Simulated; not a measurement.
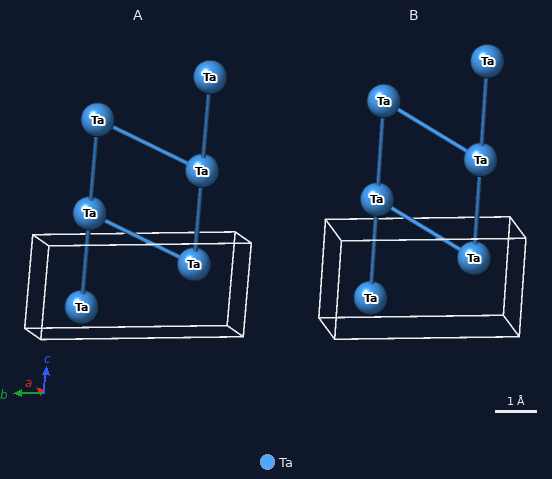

Two geometries of a crystal of Ta (set up in P-1), drawn at one scale. One is the start of a relaxation, the other its converged end. The picture is a ball-and-stick view of the cell of the calculation, reduced to other axes, repeated 1 × 1 × 3 with one cell outlined, seen from a free direction. Lengths and directions refer to the drawn axes.

These are results of DFT PBEsol, scalar-relativistic, plane waves, PAW, not measurements. Settings: plane-wave cutoff 420 eV; k-point mesh 12 × 12 × 8; occupations gaussian; smearing width 0.15 eV; no spin polarisation; cell and atoms relaxed; force threshold 0.01 eV/Å; at most 80 steps.

Q: Which one is relaxed?

A: Structure B is the relaxed one. Case: all atoms moved at random, sigma 0.25 Å for each component; relaxed back. After 6 accepted moves (8 points after the start) the energy has fallen by 182 meV per atom. The largest force component goes from 0.53 to under 0.0001 eV/Å. The pressure goes from −0.77 to 0.00 GPa. The SCF was repeated twice at an unchanged geometry on a basis and grid sized afresh for the cell, which shifted the energy by 1.0 meV per atom at most. The largest moves relative to the cell, 0.11 Å, are those of Ta atoms. The volume changes by −2.7 %, with a = c 2.867 → 2.839 Å (−1.0 %), b 5.091 → 4.641 Å (−8.9 %), β 120.0° → 109.4°. Some distances before and after: Ta–Ta 3.709 → 3.280 Å, Ta–Ta 2.867 → 3.279 Å, Ta–Ta 3.426 → 3.280 Å, Ta–Ta 2.984 → 2.841 Å. Within 0.06 Å the space group is P2_1/m at the start and Im-3m at the end; at a tighter tolerance it can be lower.

Cost: a run of the PBEsol cell relaxation behind this (2 atoms in its input) took 3.1 min of wall time on one thread of Arm Neoverse V1, with a peak memory of 0.58 GiB. The command was `dft run input.yaml --threads 1 --pin off --max-ram 2560MiB --backend cpu --events-out ev --progress --plain --runs-dir out`. The host was shared, so the time is rough. The program was a development build.
